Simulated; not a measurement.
**Single-point calculation of FePt$_{3}$ (part 2 of 2)**

FePt$_{3}$ (8 atoms in the cell); DFT, PBE, plane waves, PAW, Ueff = 3 eV on Pt d, spin-polarised; cutoff 420 eV, 10×10×5 k-mesh, Gaussian smearing of 0.05 eV, collinear spins. The structure derives from an entry of the Crystallography Open Database.

Geometry of the input (Å; fractional positions):
```
3.8919  0.0000  0.0000
0.0000  3.9116  3.9116
0.0000  -0.0000  7.8232
Fe 0.0000  0.0000  0.0000
Pt 0.0000  0.5000  0.0000
Pt 0.5000  0.0000  0.2500
Pt 0.5000  0.5000  0.7500
Fe 0.0000  0.0000  0.5000
Pt 0.0000  0.5000  0.5000
Pt 0.5000  0.0000  0.7500
Pt 0.5000  0.5000  0.2500
```

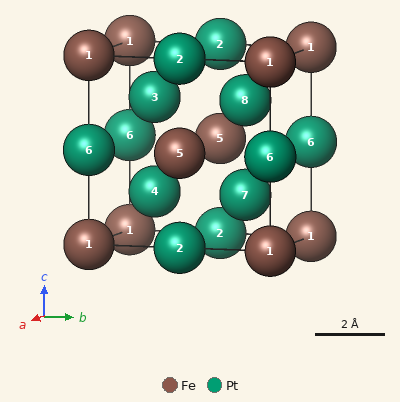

The structure (spheres-only view of the reduced cell, seen slightly off an axis; atoms are numbered from 1 in the order of the input). An atom can appear more than once, as a periodic image.

Output, continued
```
  k-point 2 ↑: bands = ["-76.6136", "-76.6094", "-76.6015", "-76.5975", "-76.5492", "-76.5492", "-69.0653", "-65.1281", "-35.1095", "-35.1095", "-35.0158", "-31.2526", "-31.2435", "-31.2357", "-31.0292", "-31.0261", "-30.9901", "-30.9541", "-30.9508", "-30.9250", "-30.8759", "-30.8603", "-30.8534", "-30.8448", "-30.7894", "-30.7885", "-30.7601", "-30.7554", "-30.7370", "-30.7189", "-30.7175", "-30.6915", "12.5587", "13.5610", "13.9660", "14.5801", "14.6221", "14.7175", "14.7699", "14.9831", "15.0425", "15.0817", "15.1590", "15.2640", "15.6460", "15.6761", "16.2287", "16.6812", "16.6817", "17.1411", "17.1848", "17.2876", "17.5696", "17.7569", "17.8000", "18.1655", "18.2555", "18.3070", "18.5736", "18.5945", "18.8227", "18.9001", "19.0532", "19.2370", "19.3290", "19.5668", "19.7964", "20.0350", "20.1863", "20.6667", "21.1284", "21.2262", "21.2698", "21.5075", "22.2058", "23.1394", "23.2160", "23.2703", "26.3618", "26.3782", "28.3346", "28.5948", "30.5064", "31.0964", "31.0975", "31.9424", "32.1011"]
  k-point 71 ↓: bands = ["-76.6068", "-76.6066", "-76.6015", "-76.6015", "-76.5549", "-76.5549", "-69.0667", "-65.1296", "-35.1101", "-35.1101", "-35.0165", "-31.2429", "-31.2429", "-31.2388", "-31.0145", "-31.0145", "-30.9948", "-30.9737", "-30.8877", "-30.8875", "-30.8571", "-30.8565", "-30.8565", "-30.8549", "-30.8549", "-30.8391", "-30.8329", "-30.7799", "-30.7181", "-30.7181", "-30.7009", "-30.6691", "15.0202", "15.0304", "15.0304", "15.0678", "15.3508", "15.4913", "15.6256", "15.6256", "15.9322", "15.9563", "16.0448", "16.0448", "16.1531", "16.1585", "16.1812", "16.1812", "16.3236", "16.3236", "16.3643", "16.9106", "16.9253", "17.0601", "17.0601", "17.2993", "17.8246", "17.8311", "17.8532", "17.8532", "17.8635", "17.8635", "18.1953", "18.8852", "18.8852", "18.9131", "18.9509", "19.2381", "19.2381", "19.5633", "20.3754", "20.7809", "22.2651", "22.2651", "22.5395", "22.8791", "23.0077", "23.0318", "23.0318", "23.0667", "31.2594", "31.6852", "32.1207", "32.1636", "32.1636", "32.2158", "32.2158"]
Occupation matrices written to [file]
```

File rho_z.tsv
```
# z_ang	rho[e/angstrom^3]	rho_spin[e/angstrom^3]
# format = dft-planar-average/11
# lattice	3.891919805	0.000000000	0.000000000
# lattice	0.000000000	3.911577488	3.911577488
# lattice	0.000000000	-0.000000000	7.823154975
# sites	8
# site	26	0.000000000	0.000000000	0.000000000
# site	78	0.000000000	1.955788744	1.955788744
# site	78	1.945959902	-0.000000000	1.955788745
# site	78	1.945959902	1.955788744	7.823154975
# site	26	0.000000000	-0.000000000	3.911577488
# site	78	0.000000000	1.955788744	5.867366232
# site	78	1.945959902	-0.000000000	5.867366231
# site	78	1.945959902	1.955788743	3.911577488
0.000000	1.711765e0	2.077428e-1
0.144873	1.643438e0	1.950609e-1
0.289746	1.463555e0	1.620357e-1
0.434620	1.230312e0	1.203304e-1
0.579493	1.004246e0	8.108197e-2
0.724366	8.317693e-1	5.010356e-2
0.869239	7.428218e-1	2.830389e-2
1.014113	7.500228e-1	1.440546e-2
1.158986	8.454234e-1	6.443841e-3
1.303859	1.000861e0	2.278337e-3
1.448732	1.177666e0	2.942159e-4
1.593606	1.339670e0	-3.550192e-4
1.738479	1.460223e0	-2.836811e-4
1.883352	1.523638e0	-7.627922e-5
2.028225	1.523638e0	7.632428e-5
2.173099	1.460223e0	2.837206e-4
2.317972	1.339670e0	3.550517e-4
2.462845	1.177666e0	-2.941877e-4
2.607718	1.000861e0	-2.278310e-3
2.752592	8.454233e-1	-6.443813e-3
2.897465	7.500228e-1	-1.440543e-2
3.042338	7.428218e-1	-2.830387e-2
3.187211	8.317693e-1	-5.010353e-2
3.332085	1.004246e0	-8.108194e-2
3.476958	1.230312e0	-1.203304e-1
3.621831	1.463555e0	-1.620357e-1
3.766704	1.643438e0	-1.950608e-1
3.911577	1.711765e0	-2.077427e-1
4.056451	1.643438e0	-1.950608e-1
4.201324	1.463555e0	-1.620357e-1
4.346197	1.230312e0	-1.203304e-1
4.491070	1.004246e0	-8.108194e-2
4.635944	8.317693e-1	-5.010353e-2
4.780817	7.428218e-1	-2.830387e-2
4.925690	7.500228e-1	-1.440543e-2
5.070563	8.454233e-1	-6.443813e-3
5.215437	1.000861e0	-2.278310e-3
5.360310	1.177666e0	-2.941877e-4
5.505183	1.339670e0	3.550517e-4
5.650056	1.460223e0	2.837206e-4
5.794930	1.523638e0	7.632428e-5
5.939803	1.523638e0	-7.627922e-5
6.084676	1.460223e0	-2.836811e-4
6.229549	1.339670e0	-3.550192e-4
6.374423	1.177666e0	2.942159e-4
6.519296	1.000861e0	2.278337e-3
6.664169	8.454234e-1	6.443841e-3
6.809042	7.500228e-1	1.440546e-2
6.953916	7.428218e-1	2.830389e-2
7.098789	8.317693e-1	5.010356e-2
7.243662	1.004246e0	8.108197e-2
7.388535	1.230312e0	1.203304e-1
7.533408	1.463555e0	1.620357e-1
7.678282	1.643438e0	1.950609e-1
```

File v_z.tsv
```
# z_ang	v_es[eV]	v_tot_up[eV]	v_tot_dn[eV]
# format = dft-planar-average/11
# xc	pbe
# density_cutoff_ev	1680
# datasets	Fe=:simpson_from_first_knot:soft	Pt=:simpson_from_first_knot:soft
# lattice	3.891919805	0.000000000	0.000000000
# lattice	0.000000000	3.911577488	3.911577488
# lattice	0.000000000	-0.000000000	7.823154975
# sites	8
# site	26	0.000000000	0.000000000	0.000000000
# site	78	0.000000000	1.955788744	1.955788744
# site	78	1.945959902	-0.000000000	1.955788745
# site	78	1.945959902	1.955788744	7.823154975
# site	26	0.000000000	-0.000000000	3.911577488
# site	78	0.000000000	1.955788744	5.867366232
# site	78	1.945959902	-0.000000000	5.867366231
# site	78	1.945959902	1.955788743	3.911577488
0.000000	9.339519e0	-4.218418e0	-3.933711e0
0.144873	9.494614e0	-4.000656e0	-3.718771e0
0.289746	9.939464e0	-3.409309e0	-3.130759e0
0.434620	1.061563e1	-2.578284e0	-2.303322e0
0.579493	1.137229e1	-1.700184e0	-1.436502e0
0.724366	1.196089e1	-1.036192e0	-7.932816e-1
0.869239	1.219019e1	-7.929092e-1	-5.876750e-1
1.014113	1.200003e1	-1.046818e0	-9.005208e-1
1.158986	1.140727e1	-1.786082e0	-1.700066e0
1.303859	1.047687e1	-2.935009e0	-2.900889e0
1.448732	9.358744e0	-4.309298e0	-4.333544e0
1.593606	8.301147e0	-5.607193e0	-5.681924e0
1.738479	7.508609e0	-6.578760e0	-6.656691e0
1.883352	7.086072e0	-7.104563e0	-7.136348e0
2.028225	7.086072e0	-7.136348e0	-7.104563e0
2.173099	7.508609e0	-6.656691e0	-6.578760e0
2.317972	8.301146e0	-5.681924e0	-5.607193e0
2.462845	9.358743e0	-4.333544e0	-4.309299e0
2.607718	1.047687e1	-2.900890e0	-2.935010e0
2.752592	1.140727e1	-1.700067e0	-1.786083e0
2.897465	1.200002e1	-9.005220e-1	-1.046819e0
3.042338	1.219019e1	-5.876765e-1	-7.929104e-1
3.187211	1.196089e1	-7.932832e-1	-1.036194e0
3.332085	1.137229e1	-1.436504e0	-1.700186e0
3.476958	1.061563e1	-2.303323e0	-2.578285e0
3.621831	9.939462e0	-3.130761e0	-3.409311e0
3.766704	9.494612e0	-3.718773e0	-4.000657e0
3.911577	9.339517e0	-3.933713e0	-4.218419e0
4.056451	9.494612e0	-3.718773e0	-4.000657e0
4.201324	9.939462e0	-3.130761e0	-3.409311e0
4.346197	1.061563e1	-2.303323e0	-2.578285e0
4.491070	1.137229e1	-1.436504e0	-1.700186e0
4.635944	1.196089e1	-7.932832e-1	-1.036194e0
4.780817	1.219019e1	-5.876765e-1	-7.929104e-1
4.925690	1.200002e1	-9.005220e-1	-1.046819e0
5.070563	1.140727e1	-1.700067e0	-1.786083e0
5.215437	1.047687e1	-2.900890e0	-2.935010e0
5.360310	9.358743e0	-4.333544e0	-4.309299e0
5.505183	8.301146e0	-5.681924e0	-5.607193e0
5.650056	7.508609e0	-6.656691e0	-6.578760e0
5.794930	7.086072e0	-7.136348e0	-7.104563e0
5.939803	7.086072e0	-7.104563e0	-7.136348e0
6.084676	7.508609e0	-6.578760e0	-6.656691e0
6.229549	8.301147e0	-5.607193e0	-5.681924e0
6.374423	9.358744e0	-4.309298e0	-4.333544e0
6.519296	1.047687e1	-2.935009e0	-2.900889e0
6.664169	1.140727e1	-1.786082e0	-1.700066e0
6.809042	1.200003e1	-1.046818e0	-9.005208e-1
6.953916	1.219019e1	-7.929092e-1	-5.876750e-1
7.098789	1.196089e1	-1.036192e0	-7.932816e-1
7.243662	1.137229e1	-1.700184e0	-1.436502e0
7.388535	1.061563e1	-2.578284e0	-2.303322e0
7.533408	9.939464e0	-3.409309e0	-3.130759e0
7.678282	9.494614e0	-4.000656e0	-3.718771e0
```

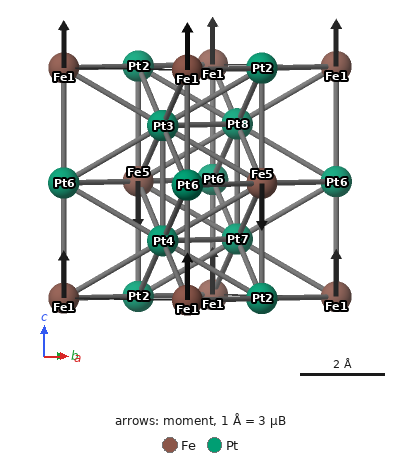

Magnetic moments of the sites as black arrows (ball-and-stick view of the reduced cell, seen at an oblique angle; atoms are numbered from 1 in the order of the input); small moments hardly show. The run is collinear, so the axis drawn is arbitrary. Site moments: Fe1 (3.45 μB); Fe5 (−3.45 μB). They are counted near the atoms and needn't add up to the moment of the cell.

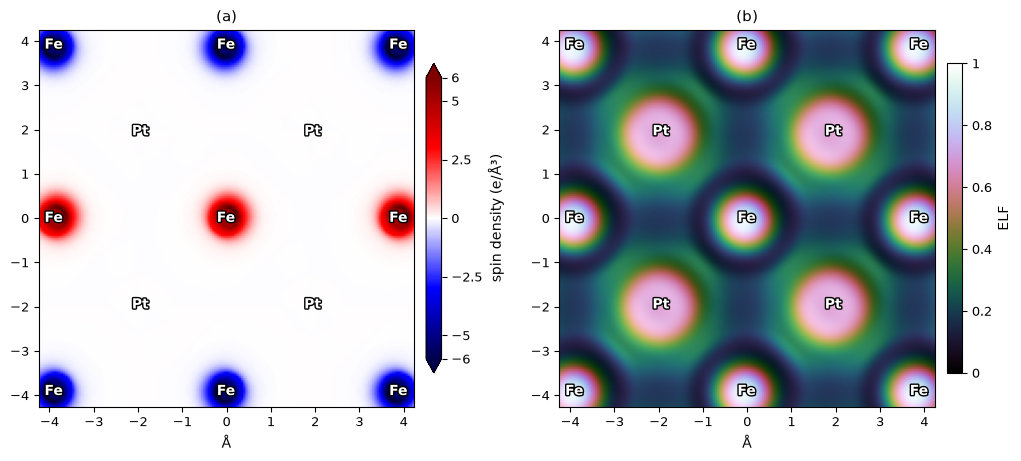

(a) spin density (up minus down); (b) electron localisation function on the (11̄0) plane of the conventional cell of the magnetic structure. Atoms in the plane: Fe and Pt. Fe–Pt (2.76 Å): the ELF is about 0.30 at the midpoint (no localised pair between them). The strong features right at Fe and Pt lie inside the PAW spheres (semicore, d or f shells) and say nothing about bonding. The cell of the calculation (8 atoms) carries 0.0 μB net. The fields are those of the smooth PAW valence density.

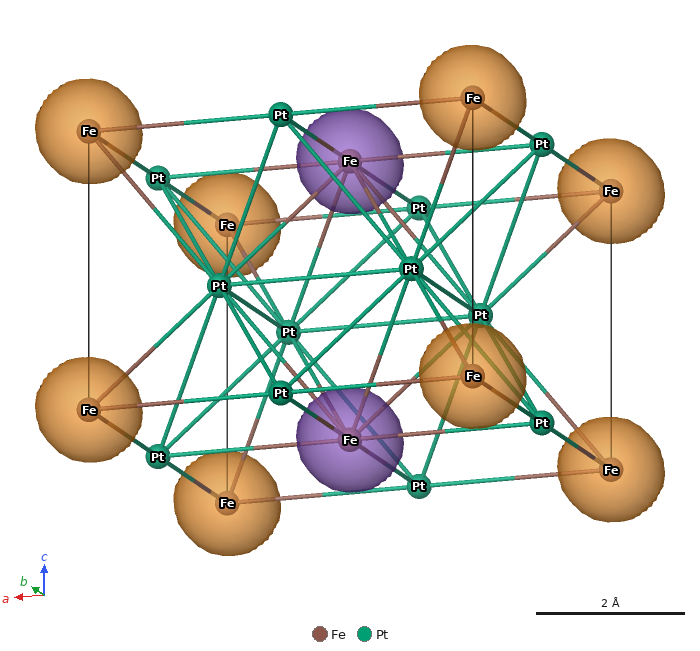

Isosurfaces of the magnetisation density (up minus down) at +0.5 (orange) and −0.5 e/Å³ (purple), seen at an oblique angle. Sticks mark near contacts. The outline is the cell set on symmetry axes of the magnetic structure. The cell of the calculation (8 atoms) carries 0.0 μB net.

Key numbers

- outcome: converged
- space group (tolerance 0.01 Å): P4/mmm (123)
- electrons treated: 140
- free energy: −84093.0408 eV
- Fermi energy: 20.676 eV
- net moment of the cell: 0.00 μB
- integrated absolute moment: 7.44 μB
- pressure: 2.36 GPa
- largest force (length of the vector): under 0.001 eV/Å
- hardware: 4 threads of Arm Neoverse V2, 24 GiB of memory available, shared host
- wall time: 60 s (CPU time 3.9 min)
- peak memory: 1.5 GiB

Settings noted for this run: hamiltonian.hubbard = {"sites": [{"species": "Pt", "l": "d", "u_eff": 3.0}], "double_counting": "fll"}. Spin–orbit coupling is left out, which matters for Pt.
